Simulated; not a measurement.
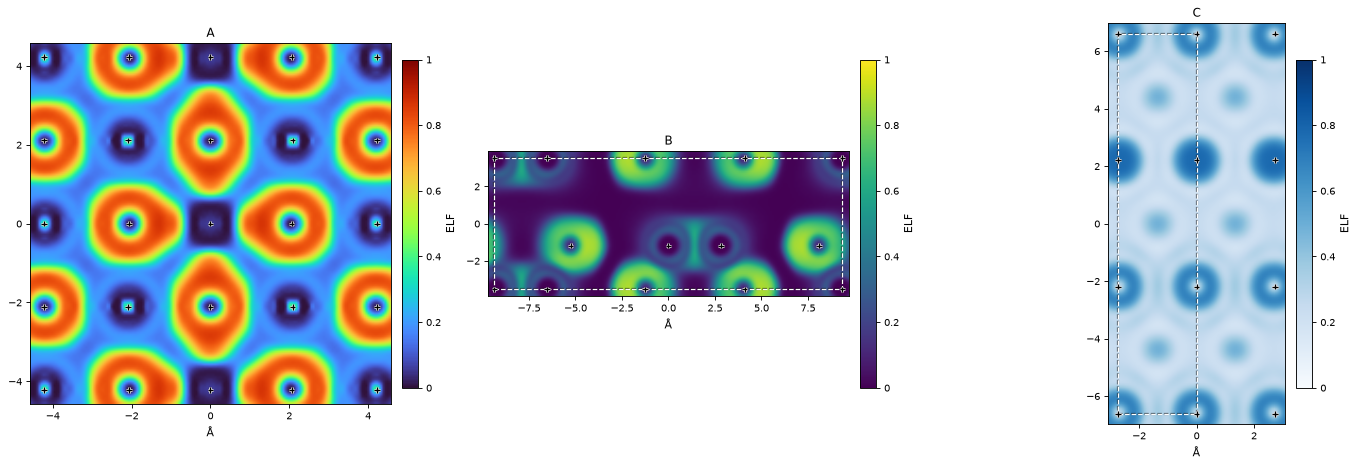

The electron localisation function of 3 systems, each on a plane through atoms (crosses mark nuclei in the plane).

The calculation used DFT PBE, scalar-relativistic, plane waves, PAW.

System 1: AlGa₃N₄, the (110) plane of the conventional cell. Space group P4/mmm; a structure taken from a database or generated by program, which may or may not match a known phase.

System 2: IrRh₂, the (010) plane of the conventional cell. Space group P-6m2; a structure taken from a database or generated by program, which may or may not match a known phase; computed without spin polarisation.

System 3: InSe, the (110) plane of the conventional cell. Space group P6₃/mmc; a structure taken from a database or generated by program, which may or may not match a known phase.

```xyz
8
Lattice="4.0863 0.0000 0.0000 -2.0431 3.5388 0.0000 0.0000 0.0000 18.7098" Properties=species:S:1:pos:R:3 pbc="T T T"
In    0.0000    2.3592    3.2658
In    2.0432    1.1796   12.6207
In    0.0000    2.3592    6.0891
In    2.0432    1.1796   15.4440
Se    0.0000    2.3592   11.3481
Se    2.0432    1.1796    1.9932
Se    0.0000    2.3592   16.7167
Se    2.0432    1.1796    7.3618
```

Q: Match each panel to its system.

A: Panel A is system 1, AlGa₃N₄: the plane holds Al, Ga and N. Al–N (2.06 Å): the ELF peaks at about 0.85 in the valence shell of N, 0.7 Å from its nucleus, and is about 0.80 at the midpoint. Panel B is system 3, InSe: the plane holds In and Se. In–Se (2.68 Å): the ELF is about 0.50 at the midpoint. Panel C is system 2, IrRh₂: the plane holds Ir and Rh. Rh–Rh (2.73 Å): the ELF is about 0.25 at the midpoint; no shared electron pair shows on this line.

Wall times: PBE cell relaxation (8 atoms), 54 s; PBE single point (2 runs, 6 to 8 atoms), 3 to 3.6 min each. They ran on one thread of various Arm Neoverse and Intel Xeon processors. Launch command: `dft run input.yaml --threads 1 --pin off --max-ram 2560MiB --backend cpu --events-out ev --progress --plain --runs-dir out`. The times give a sense of scale, and aren't a controlled comparison. The hosts were shared, and the program was a development build.
